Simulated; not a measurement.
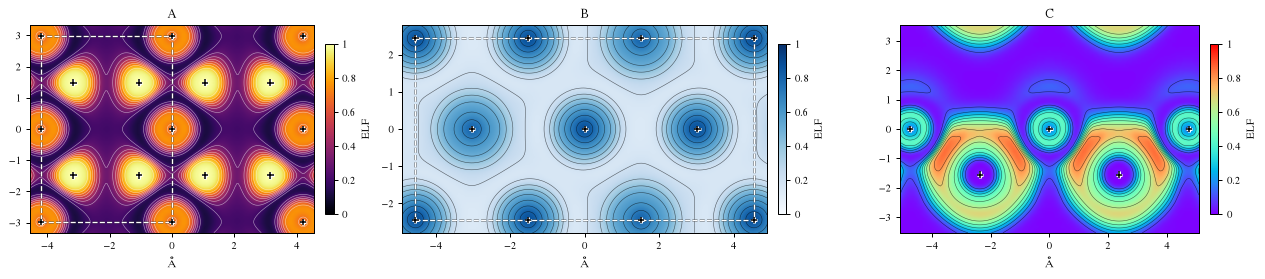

The electron localisation function of 3 systems, each on a plane through atoms (crosses mark nuclei in the plane).

All numbers below come from DFT PBE, scalar-relativistic, plane waves, PAW.

System 1: VH2, the (101) plane of the conventional cell. Space group Fm-3m; computed without spin polarisation.

System 2: Ag2Au, the (110) plane of the conventional cell. Space group I4/mmm; a cell that goes back to a database of computed crystals (as listed there, or changed since), not necessarily the ambient phase; computed without spin polarisation.

```
CELL_PARAMETERS angstrom
3.44794 0.00000 0.00000
0.00000 3.44794 0.00000
0.00000 0.00000 9.09740
ATOMIC_POSITIONS crystal
Ag 0.50000 0.50000 0.33348
Ag 0.00000 0.00000 0.83348
Ag 0.00000 0.00000 0.16652
Ag 0.50000 0.50000 0.66652
Au 0.50000 0.50000 0.00000
Au 0.00000 0.00000 0.50000
```

System 3: MgCdTe2, the (010) plane of the conventional cell. Space group P-4m2; a structure from a database of computed crystals, not necessarily the ambient phase; changed on purpose from its base cell (biaxial strain in the a-b plane, c and atoms relaxed: +2.0 %).

### Match each panel to its system.

Panel A is system 1, VH2: the plane holds V and H. V–H (1.82 Å): the ELF climbs to about 1 towards the hydrogen. Panel B is system 2, Ag2Au: the plane holds Ag and Au. Ag–Au (2.87 Å): the ELF is about 0.20 at the midpoint; no shared electron pair shows on this line. Panel C is system 3, MgCdTe2: the plane holds Mg and Te. Mg–Te (2.83 Å): the ELF peaks at about 0.85 in the valence shell of Te, 1.5 Å from its nucleus, and is about 0.85 at the midpoint.

Time and hardware: 3 timed runs behind this (PBE cell relaxation; inputs of 3 to 4 atoms) took 5.8 s to 4.3 min of wall time each, on 1 to 2 threads of Arm Neoverse V2 or Intel Xeon Platinum 8488C (Sapphire Rapids). Launch command of the longest: `dft run input.yaml --threads 1 --pin off --max-ram 2560MiB --backend cpu --events-out ev --progress --plain --runs-dir out`. The hosts were shared, so the times are rough. The program was a development build.
